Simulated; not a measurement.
# Single-point calculation of Zr9NbO20 (charge −4) (part 2 of 2)

Continued. System: Zr9NbO20 (defect cell, 30 atoms in the cell, total charge −4). Method: DFT, PBE, plane waves, PAW, no spin polarisation; cutoff 420 eV, 2×2×2 k-mesh, Gaussian smearing of 0.01 eV. The structure derives from a Materials Project entry. Some settings of this run were made unusual or wrong on purpose.

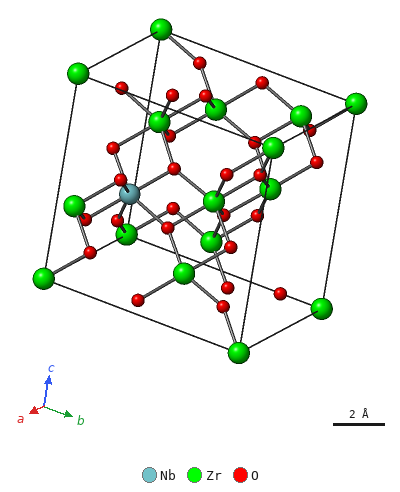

The structure as given in the input (ball-and-stick view of the cell of the calculation, seen slightly off an axis). An atom can appear more than once, as a periodic image.

Output, continued
```
--- Forces (eV/Å), atoms counted from 1 ---
  atom   1  Nb     0.00080090    -0.01349252    -0.00031522
  atom   2  Zr     0.13090891    -0.02804637     0.12038402
  atom   3  Zr    -0.12624431     0.03052721     0.11937196
  atom   4  Zr     0.02347134     0.12241575    -0.11791439
  atom   5  Zr    -0.02552295    -0.12646450    -0.11711191
  atom   6  Zr     0.36039432     0.13383836     0.12693648
  atom   7  Zr    -0.12947217     0.36678082    -0.12152349
  atom   8  Zr    -0.37190179    -0.12805325     0.11717922
  atom   9  Zr     0.12635045    -0.37067558    -0.11880832
  atom  10  Zr     0.00105465     0.00178528     0.00020129
  atom  11  O      0.00309373    -0.00241938    -0.76582049
  atom  12  O      0.02680032    -0.00600644    -0.03051399
  atom  13  O     -0.01717055     0.00504923    -0.02579504
  atom  14  O     -0.07016399    -0.03908031    -0.02025029
  atom  15  O      0.07138889     0.03627682    -0.02083723
  atom  16  O     -0.00496174    -0.02110633     0.02434345
  atom  17  O      0.00478608     0.02175305     0.02592240
  atom  18  O     -0.03856979     0.07532386     0.02081663
  atom  19  O      0.00127278    -0.00150034     0.76610089
  atom  20  O      0.04143561    -0.07732358     0.02161513
  atom  21  O     -0.45981832    -0.02885290     0.04635365
  atom  22  O      0.02150612     0.05081669     0.14285375
  atom  23  O      0.45434835     0.03225273     0.04922711
  atom  24  O     -0.01854381    -0.05065341     0.15068398
  atom  25  O     -0.00245207     0.00209304     0.11396358
  atom  26  O      0.04849333    -0.02136488    -0.14770015
  atom  27  O      0.03162351    -0.45441056    -0.04559567
  atom  28  O     -0.05028569     0.02289363    -0.14895528
  atom  29  O     -0.03214630     0.46924673    -0.05033991
  atom  30  O     -0.00047446    -0.00160079    -0.11453967
  max |Σ_I F_I| component: 6.75e-5 eV/Å
--- Band table (eV) ---
  k-point 0: bands = ["-45.0895", "-39.7374", "-39.7366", "-39.7320", "-39.7237", "-39.7043", "-39.7031", "-39.6952", "-39.6945", "-39.6812", "-21.6279", "-21.2295", "-21.2254", "-18.4171", "-18.4134", "-18.4102", "-18.3943", "-18.3485", "-18.2449", "-18.1769", "-18.1479", "-18.1370", "-18.1281", "-18.0447", "-18.0292", "-17.9429", "-17.9344", "-17.9288", "-17.9281", "-17.9153", "-17.8801", "-17.8722", "-17.8112", "-17.7790", "-17.7730", "-17.7692", "-17.7591", "-17.7567", "-17.7502", "-17.7490", "-9.4188", "-9.4055", "-9.3967", "-9.3958", "-9.1505", "-9.1475", "-9.1035", "-9.0976", "-8.6819", "-8.6813", "-8.6709", "-8.6685", "-8.6066", "-8.5969", "-8.5933", "-8.5766", "-8.5517", "-8.5387", "-8.2011", "-8.1638", "3.0163", "3.0192", "3.0246", "3.0528", "3.3317", "3.3716", "3.5290", "3.5337", "3.5381", "3.5712", "3.5741", "3.5761", "3.6684", "3.6811", "3.6901", "3.6981", "3.7022", "3.7410", "4.1739", "4.1940", "4.2119", "4.2248", "4.5504", "4.5778", "4.7717", "4.7759", "4.7949", "4.8127", "4.8890", "4.9161", "4.9171", "4.9302", "5.1220", "5.1683", "5.1708", "5.1818", "5.6265", "5.6477", "5.6501", "5.6619", "5.6720", "5.7157", "5.7313", "5.7448", "5.7586", "5.7638", "6.1545", "6.1555", "6.1583", "6.2122", "6.3091", "6.3312", "6.3330", "6.3713", "6.3849", "6.4033", "6.4087", "6.4287", "6.4293", "6.5005", "11.6673", "11.7576", "11.8279", "11.9092", "12.0041", "12.0047", "12.0284", "12.0372", "12.0704", "12.1497", "12.1525", "12.2847", "12.4304", "12.4538", "12.5044", "12.5283", "12.6119", "12.6281", "12.6439", "12.6477", "12.9174", "12.9566", "13.0068", "13.0090", "13.2677", "13.3411", "13.3467", "13.3695", "13.8409", "13.8690", "13.8809", "13.9680", "14.1075"]
  k-point 1: bands = ["-45.0895", "-39.7454", "-39.7321", "-39.7253", "-39.7183", "-39.7117", "-39.7066", "-39.6954", "-39.6949", "-39.6783", "-21.6279", "-21.2295", "-21.2254", "-18.4743", "-18.4354", "-18.4125", "-18.3115", "-18.2980", "-18.2447", "-18.2238", "-18.1734", "-18.0803", "-18.0666", "-18.0655", "-18.0263", "-18.0014", "-17.9958", "-17.9473", "-17.9183", "-17.9075", "-17.8847", "-17.8577", "-17.8187", "-17.7960", "-17.7787", "-17.7686", "-17.7591", "-17.7530", "-17.7321", "-17.7096", "-9.6168", "-9.4197", "-9.3010", "-9.2027", "-9.1679", "-9.1541", "-8.9831", "-8.9633", "-8.8723", "-8.8597", "-8.8287", "-8.7471", "-8.7159", "-8.6822", "-8.4143", "-8.3864", "-8.3700", "-8.3361", "-8.3234", "-8.3030", "2.9908", "3.0318", "3.0984", "3.1218", "3.2079", "3.2206", "3.2689", "3.4064", "3.4131", "3.5101", "3.5245", "3.7629", "3.7708", "3.9106", "3.9278", "3.9416", "4.0055", "4.0609", "4.0805", "4.2007", "4.2590", "4.2812", "4.2890", "4.3300", "4.3722", "4.5548", "4.6698", "4.7532", "4.8555", "4.9272", "5.0138", "5.0215", "5.1403", "5.1683", "5.2551", "5.3066", "5.4473", "5.4811", "5.5458", "5.5860", "5.6980", "5.7756", "5.8248", "5.8352", "5.8640", "5.9246", "5.9925", "6.1141", "6.1774", "6.1990", "6.2113", "6.2640", "6.2831", "6.3340", "6.4432", "6.4665", "6.5040", "6.5253", "6.5550", "6.6265", "11.4652", "11.6623", "11.7749", "11.8224", "11.8659", "11.9521", "11.9899", "12.0565", "12.1414", "12.2109", "12.3137", "12.3697", "12.4182", "12.4593", "12.4839", "12.5222", "12.5880", "12.6719", "12.7148", "12.8445", "12.8856", "12.9694", "13.0545", "13.1444", "13.2200", "13.2832", "13.3145", "13.4597", "13.5154", "13.7187", "13.8031", "13.8215", "13.9657"]
  k-point 2: bands = ["-45.0895", "-39.7454", "-39.7322", "-39.7249", "-39.7187", "-39.7112", "-39.7070", "-39.6958", "-39.6945", "-39.6783", "-21.6279", "-21.2295", "-21.2254", "-18.4743", "-18.4351", "-18.4129", "-18.3115", "-18.2981", "-18.2443", "-18.2237", "-18.1738", "-18.0805", "-18.0665", "-18.0656", "-18.0262", "-18.0012", "-17.9955", "-17.9472", "-17.9187", "-17.9078", "-17.8846", "-17.8573", "-17.8190", "-17.7958", "-17.7786", "-17.7687", "-17.7591", "-17.7535", "-17.7315", "-17.7098", "-9.6168", "-9.4198", "-9.3009", "-9.2026", "-9.1681", "-9.1540", "-8.9830", "-8.9634", "-8.8724", "-8.8596", "-8.8287", "-8.7469", "-8.7161", "-8.6821", "-8.4142", "-8.3867", "-8.3697", "-8.3360", "-8.3235", "-8.3031", "2.9909", "3.0319", "3.0982", "3.1220", "3.2076", "3.2208", "3.2689", "3.4063", "3.4133", "3.5101", "3.5247", "3.7630", "3.7705", "3.9106", "3.9277", "3.9416", "4.0055", "4.0607", "4.0809", "4.2008", "4.2590", "4.2814", "4.2890", "4.3298", "4.3722", "4.5548", "4.6696", "4.7532", "4.8553", "4.9269", "5.0138", "5.0216", "5.1401", "5.1688", "5.2551", "5.3065", "5.4476", "5.4811", "5.5458", "5.5860", "5.6985", "5.7756", "5.8245", "5.8351", "5.8640", "5.9245", "5.9927", "6.1140", "6.1767", "6.1993", "6.2114", "6.2637", "6.2829", "6.3340", "6.4428", "6.4666", "6.5042", "6.5256", "6.5552", "6.6264", "11.4652", "11.6622", "11.7746", "11.8227", "11.8655", "11.9520", "11.9897", "12.0569", "12.1413", "12.2110", "12.3138", "12.3698", "12.4183", "12.4595", "12.4844", "12.5227", "12.5876", "12.6718", "12.7146", "12.8446", "12.8853", "12.9689", "13.0536", "13.1450", "13.2193", "13.2838", "13.3155", "13.4595", "13.5152", "13.7186", "13.8031", "13.8214", "13.9659"]
  k-point 3: bands = ["-45.0895", "-39.7420", "-39.7304", "-39.7297", "-39.7264", "-39.7096", "-39.6973", "-39.6966", "-39.6948", "-39.6812", "-21.6279", "-21.2295", "-21.2254", "-18.4288", "-18.4063", "-18.4058", "-18.4034", "-18.3127", "-18.2642", "-18.2108", "-18.2104", "-18.1006", "-18.0180", "-18.0071", "-18.0066", "-18.0047", "-17.9910", "-17.9504", "-17.9318", "-17.9314", "-17.8505", "-17.8502", "-17.8161", "-17.7901", "-17.7724", "-17.7721", "-17.7715", "-17.7464", "-17.7458", "-17.7416", "-9.6962", "-9.3033", "-9.1714", "-9.1583", "-9.1581", "-9.1519", "-9.0962", "-9.0059", "-8.9447", "-8.9446", "-8.9067", "-8.8550", "-8.4749", "-8.4503", "-8.4379", "-8.4373", "-8.3826", "-8.3653", "-8.3651", "-8.3419", "3.0624", "3.0626", "3.0721", "3.0887", "3.3174", "3.3218", "3.3222", "3.3483", "3.4043", "3.6585", "3.6832", "3.6836", "3.6999", "3.9050", "3.9050", "3.9786", "4.0438", "4.0530", "4.0533", "4.0672", "4.0931", "4.1123", "4.1420", "4.1423", "4.4905", "4.5094", "4.5099", "4.5396", "4.8908", "4.9146", "4.9347", "4.9351", "5.3133", "5.3135", "5.4487", "5.4672", "5.4803", "5.4804", "5.5647", "5.7662", "5.8007", "5.8210", "5.8320", "5.8326", "5.8497", "5.8803", "5.8814", "5.9219", "6.2147", "6.2150", "6.3128", "6.3194", "6.3198", "6.3376", "6.4623", "6.4688", "6.4694", "6.4917", "6.6439", "6.6442", "10.9095", "11.6577", "11.7855", "11.7860", "11.8644", "11.8777", "12.0767", "12.0775", "12.0845", "12.1465", "12.3742", "12.3747", "12.3827", "12.4610", "12.6077", "12.6084", "12.6249", "12.6732", "12.6948", "12.9587", "13.0808", "13.0816", "13.1115", "13.1497", "13.1503", "13.4322", "13.4326", "13.4612", "13.5568", "13.5579", "13.5835", "13.6957", "14.5110"]
```

Cost: the run behind this (30 atoms in its input) took 25 s of wall time on 4 threads of Arm Neoverse V1, with a peak memory of 1.5 GiB. Command: `dft run input.yaml --threads 4 --pin off --max-ram 10240MiB --backend cpu --events-out ev --progress --plain --runs-dir out`. The host was shared, and the program was a development build.
